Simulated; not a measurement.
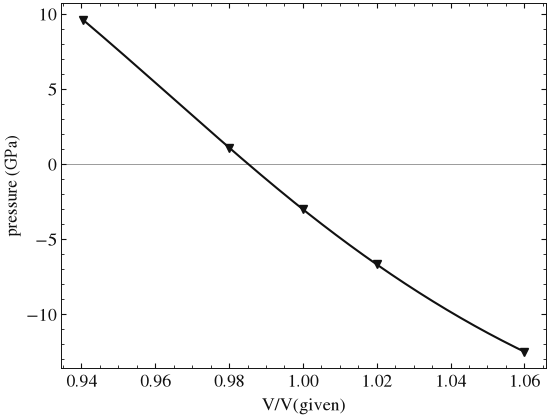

The figure shows the pressure against V/V(given).

Method: periodic Kohn-Sham DFT of a crystal at fixed atoms, scaled to the stated factor times the given cell; pressure positive in compression, energy less spherical unpolarised free atoms. Level: PBE.

For which of these solids was it computed?
A. AgI, Fm-3m (No. 225), 27.9 Å³/atom
B. YSe, Fm-3m (No. 225), 23.8 Å³/atom
C. ZrO, Fm-3m (No. 225), 12.3 Å³/atom

C, ZrO: pressure from −12.5 GPa to 9.6 GPa. The others give: AgI, pressure from −0.450 GPa to 4.911 GPa; YSe, pressure from −3.323 GPa to 6.632 GPa.

For AgI, limits of the calculation: no spin-orbit coupling on heavy atoms.

Time and hardware: 15 timed runs behind this took 2.5 to 14 s of wall time each (median 2.7 s), on one thread of Intel Xeon Platinum 8488C (Sapphire Rapids), where recorded. Some shared hosts; development build.
